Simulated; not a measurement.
Input file:

```
crystal:
  lattice:
    - [3.0780369007, -5.3313163111, 0.0]
    - [-6.1560738114, 5.8e-09, 0.0]
    - [0.0, 0.0, -10.0756978007]
  atoms:
    - { symbol: Si, position: [0.3340580006, 0.1681172298, 0.0647724388], spin: 0.75 }
    - { symbol: Si, position: [0.8330686876, 0.1663797111, 0.062379598] }
    - { symbol: Si, position: [0.3353351343, 0.6686918774, 0.0623436963] }
    - { symbol: Si, position: [0.833083426, 0.668718517, 0.0623625567] }
    - { symbol: Si, position: [0.1672480828, 0.3343233723, 0.5624750867] }
    - { symbol: Si, position: [0.6665599906, 0.334338849, 0.5624524341] }
    - { symbol: Si, position: [0.1672250189, 0.8349831328, 0.5624910946] }
    - { symbol: Si, position: [0.6669742147, 0.8345446306, 0.5620709193] }
    - { symbol: Si, position: [0.493083191, 0.4866039674, 0.312573595], spin: 0.75 }
    - { symbol: Si, position: [1.0003529772, 0.5011770001, 0.3112579049] }
    - { symbol: Si, position: [0.4929268793, 1.0084835235, 0.3125680381], spin: 0.75 }
    - { symbol: Si, position: [1.0147117162, 1.0083613509, 0.3126979479], spin: 0.75 }
    - { symbol: Si, position: [-5.30028e-05, 0.000969611, 0.8123575575] }
    - { symbol: Si, position: [0.5007092951, 0.0009430445, 0.8123118438] }
    - { symbol: Si, position: [0.0004180961, 0.5012033846, 0.8125490679] }
    - { symbol: Si, position: [0.5007382996, 0.5018139707, 0.8123144407] }
    - { symbol: C, position: [0.8344479282, 0.1693983611, 0.2501018809] }
    - { symbol: C, position: [0.3321073268, 0.6670236135, 0.2500616104] }
    - { symbol: C, position: [0.8344715479, 0.6670803608, 0.2500844058] }
    - { symbol: C, position: [0.1669509074, 0.3347369551, 0.7504656808] }
    - { symbol: C, position: [0.6674394676, 0.3347395272, 0.7504450514] }
    - { symbol: C, position: [0.166913906, 0.8341885943, 0.7504780842] }
    - { symbol: C, position: [0.6671344301, 0.8345729274, 0.7489481377] }
    - { symbol: C, position: [0.5009394474, 0.502440271, 0.5015657798] }
    - { symbol: C, position: [1.0003504901, 0.5012279477, 0.4996761378] }
    - { symbol: C, position: [0.5008990561, 1.0005937944, 0.5015777328] }
    - { symbol: C, position: [0.9990823425, 1.0005737044, 0.5016260347] }
    - { symbol: C, position: [-0.0014462429, 0.0002882693, 0.998064617] }
    - { symbol: C, position: [0.5015431907, 0.0002208926, 0.9979958669] }
    - { symbol: C, position: [0.0004613835, 0.5012373693, 0.9994326837] }
    - { symbol: C, position: [0.5015897366, 0.5034399762, 0.9979730195] }
  host:
    lattice:
      - [3.0780369057, -2.9e-09, 0.0]
      - [-1.5390184503, 2.6656581556, 0.0]
      - [0.0, 0.0, 10.0756978007]
    atoms:
      - { symbol: Si, position: [0.6666666667, 0.3333333333, 0.9378298189] }
      - { symbol: Si, position: [0.3333333333, 0.6666666667, 0.4378298189] }
      - { symbol: Si, position: [0.0, 0.0, 0.687897774] }
      - { symbol: Si, position: [0.0, 0.0, 0.187897774] }
      - { symbol: C, position: [0.6666666667, 0.3333333333, 0.7498180172] }
      - { symbol: C, position: [0.3333333333, 0.6666666667, 0.2498180172] }
      - { symbol: C, position: [0.0, 0.0, 0.50045339] }
      - { symbol: C, position: [0.0, 0.0, 0.00045339] }
total_charge: -1
basis:
  ecutwfc: 420
  xc_grid: 2
kpoints:
  mp_grid: { grid: [2, 2, 2], shift: [0.0, 0.0, 0.0] }
hamiltonian:
  xc: pbesol
scf:
  occupations: { method: gaussian, width: 0.01 }
output:
  forces: true
  stress: false
  eigenvalues: true
  populations: true
  charged_corrections:
    defect_position: [0.33333333, 0.16666667, 0.25018198]
    epsilon: [[10.4049, 0.0, 0.0], [0.0, 10.4049, 0.0], [0.0, 0.0, 11.1031]]
  write_density: true
  write_potential: true
  elf: true
  volumetric_format: npy
magnetization:
  spin_polarized: true
relax:
  adjacent_minimum: "off"
  f_tol: 0.025
  max_steps: 45
```

Launched as:

```sh
dft run input.yaml --threads 4 --pin off --max-ram 8192MiB --backend cpu --events-out ev --progress --plain --runs-dir out
```

The fields are those of the relaxed geometry.

The program warned that a starting moment wasn't kept; spin-polarised.

Computed with an electronic-structure code, DFT PBEsol, scalar-relativistic, plane waves, PAW.

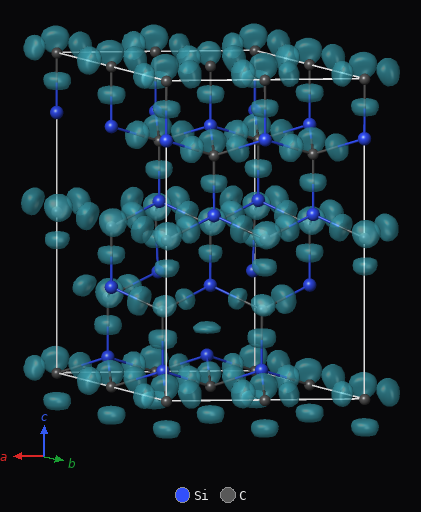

Si₁₆C₁₅ (cell charge −1, with a compensating background) (cell with a defect). Isosurface of the ELF at 0.85 (cyan), seen at an oblique angle. Only the valence region is drawn (cores and ρ < 0.01 e/Å³ removed). Sticks mark near contacts.

**Identify the bonds, lone pairs and shells in this picture.**

At this value the surface marks out 60 regions between bonded C–Si atoms and one lobe on Si, pointing away from the bonds (lone pairs), counted in one cell of 31 atoms. Any copies at cell faces, edges or corners count once.

Values along some short contacts:
Si–C (1.87 Å): the ELF peaks at about 0.95 between the atoms. Si–C (1.91 Å): the ELF peaks at about 0.90 between the atoms.

Time and hardware: the PBEsol relaxation behind this (31 atoms in its input) took 12 s (wall time) on 4 threads of Intel Xeon 6975P-C (Granite Rapids), with a peak memory of 1.3 GiB. The machine was shared with other jobs. The program was a development build.
